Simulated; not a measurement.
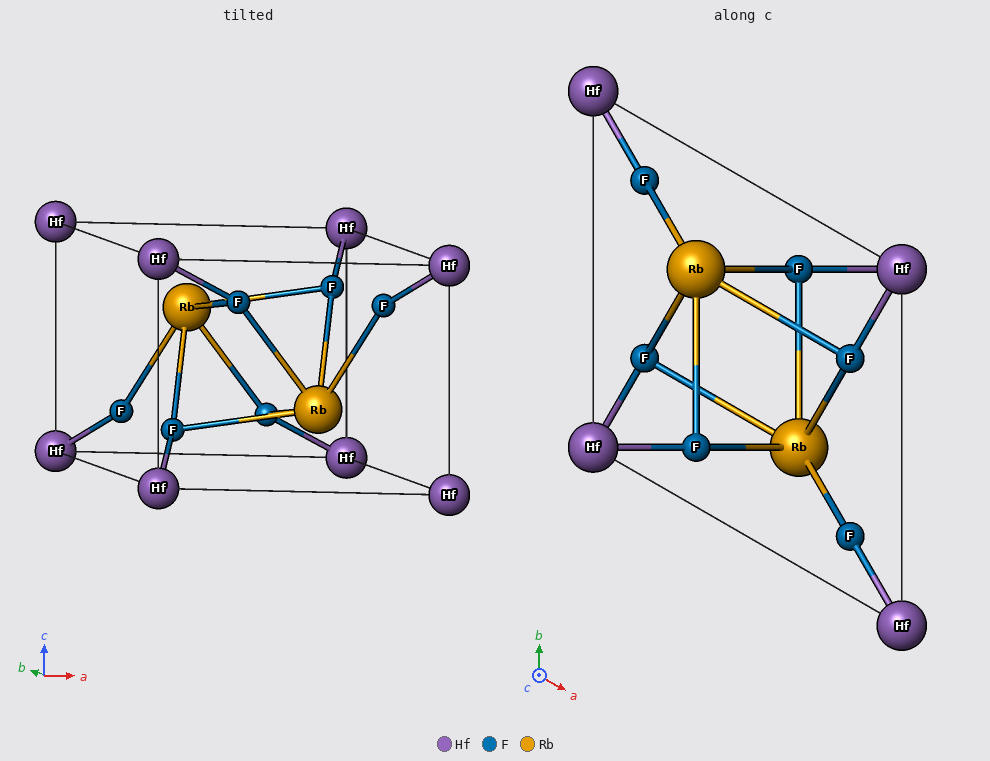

Shown here is a ball-and-stick view of the crystal, taken slightly off an axis and along the c axis. Thin lines show the conventional unit cell, with boundary atoms drawn in all their periodic places. Cell: a = 6.18 Å, b = 6.18 Å, c = 4.85 Å, α = 90.00°, β = 90.00°, γ = 120.00°.

This is a structure as deposited in the Crystallography Open Database, scaled to 102.4 % of the listed volume, not relaxed. It went into a calculation with the program.

Question: Notes on the structure:

Answer: The structure is one of Rb2HfF6. The lattice is primitive hexagonal and the space group P-3m1 (No. 164). It has 9 atoms to the cell (2 Rb, 1 Hf, 6 F). Around each Hf lie six F in a distorted octahedral arrangement at about 2.0 Å. The neighbours of F are four Rb and one Hf (about 3.0 to 3.1 Å to Rb, 2.0 Å to Hf). Around each Rb lie twelve F at about 3.0 to 3.1 Å. With all bonds counted the structure is a three-dimensional framework. Leaving out the bonds to Rb, what remains is separate HfF6 groups.

The numbers come from an electronic-structure code, DFT, PAW plane waves, PBE, using wavefunction cutoff 420 eV, k-point mesh 5×5×5, Fermi-Dirac smearing of 0.056 eV, no spin polarisation.

Question: Metal or not?

Answer: An insulator at this level, with a gap of 6.35 eV on the k-mesh.

Question: List the Bader charges.

Answer: Rb +0.91 e; Hf +2.79 e; F -0.77 e.

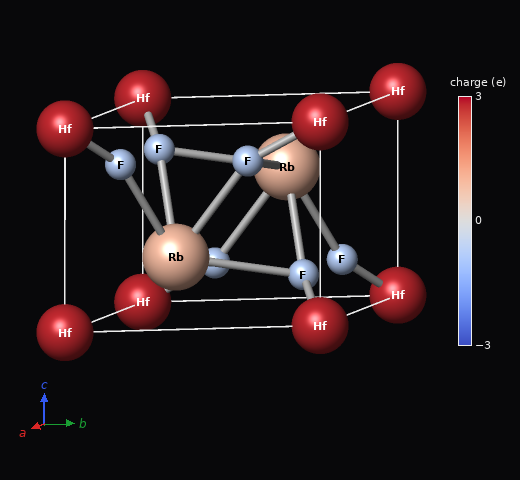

The atoms coloured by those charges. The run's cell of 9 atoms is drawn.

Question: Has the structure come to rest?

Answer: No. The largest force is 0.80 eV/Å, on F. The pressure is -0.9 GPa. The stress isn't hydrostatic: its largest component is 2.0 GPa in size.

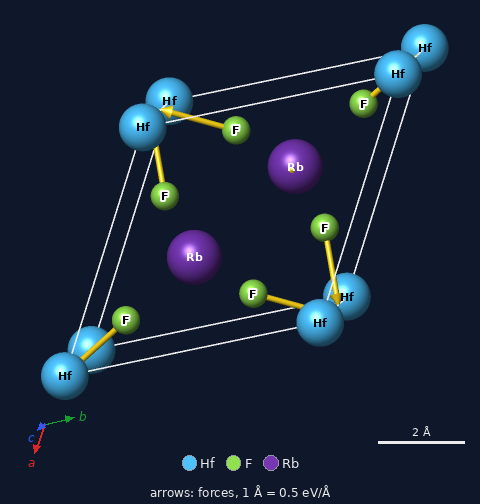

The forces as arrows. The run's cell of 9 atoms is drawn.

The run behind this (9 atoms in its input) took 76 s (wall time) on one thread (processor not recorded). The program was a development build.
